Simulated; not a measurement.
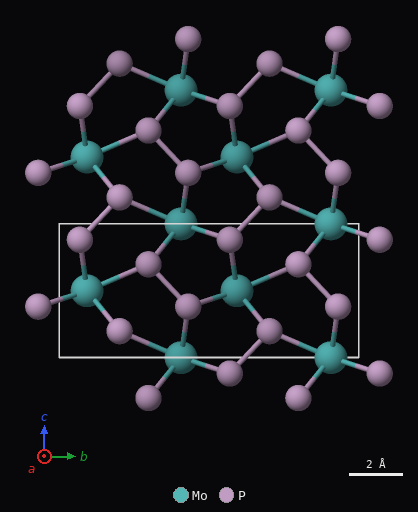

Starting structure of a crystal of MoP2 (set up in Cmc2_1). A ball-and-stick model of the conventional cell (2 times the calculation's cell), repeated 1 × 1 × 2 with one cell outlined, seen along the a axis. Lengths and directions refer to the drawn axes.

Case: relaxed at -3 GPa.

Method: DFT PBE, scalar-relativistic, plane waves, PAW.

The input:
```yaml
crystal:
  lattice:
    - [1.5957286466, -5.6655846629, 0.0]
    - [1.5957286466, 5.6655846629, 0.0]
    - [0.0, 0.0, 5.0549139704]
  atoms:
    - { symbol: Mo, position: [0.9066659492, 0.0933340508, 0.4983799543] }
    - { symbol: Mo, position: [0.0933340508, 0.9066659492, 0.9983799543] }
    - { symbol: P, position: [0.5694043856, 0.4305956144, 0.3800141998] }
    - { symbol: P, position: [0.4305956144, 0.5694043856, 0.8800141998] }
    - { symbol: P, position: [0.2981364861, 0.7018635139, 0.1966068559] }
    - { symbol: P, position: [0.7018635139, 0.2981364861, 0.6966068559] }
basis:
  ecutwfc: 420
kpoints:
  mp_grid: { grid: [12, 12, 8] }
hamiltonian:
  xc: pbe
scf:
  occupations: { method: gaussian, width: 0.1 }
output:
  forces: true
  stress: true
  eigenvalues: true
relax:
  adjacent_minimum: "off"
  f_tol: 0.008
  max_steps: 50
  cell: { stress_tol: 0.08, p_target: -3.0 }
```

Command:
```bash
dft run input.yaml --threads 1 --pin off --max-ram 2560MiB --backend cpu --events-out ev --progress --plain --runs-dir out
```

### What does the optimiser find from here?

After 4 accepted moves (5 points after the start) the energy has fallen by 25.5 meV per cell of the calculation. With the target pressure of -3 GPa, the enthalpy E + pV changes by −8.0 meV per cell of the calculation. The largest force component goes from 0.16 to 0.0022 eV/Å. The pressure goes from −5.01 to −3.00 GPa. The SCF was repeated once at an unchanged geometry on a basis and grid sized afresh for the cell, which shifted the energy by 0.2 meV per cell of the calculation at most. The largest moves relative to the cell, 0.009 Å, are those of P5 and P6. P6 goes along [0 3 −1]. By element the largest moves are P 0.009 Å, Mo 0.002 Å. The volume changes by −1.0 %, with a 3.191 → 3.183 Å (−0.3 %), b 11.331 → 11.278 Å (−0.5 %), c 5.055 → 5.041 Å (−0.3 %). Near-neighbour distances that change, for instance: Mo1–P3 2.511 → 2.499 Å, Mo1–P5 2.527 → 2.516 Å, P3–P6 2.194 → 2.183 Å, Mo1–P4 2.518 → 2.509 Å. The space group stays Cmc2_1 (No. 36). The run took 5.6 min on 1 thread of Intel(R) Xeon(R) Platinum 8259CL CPU @ 2.50GHz (Skylake/Cascade Lake), with other jobs on the host, peak memory 0.78 GiB.
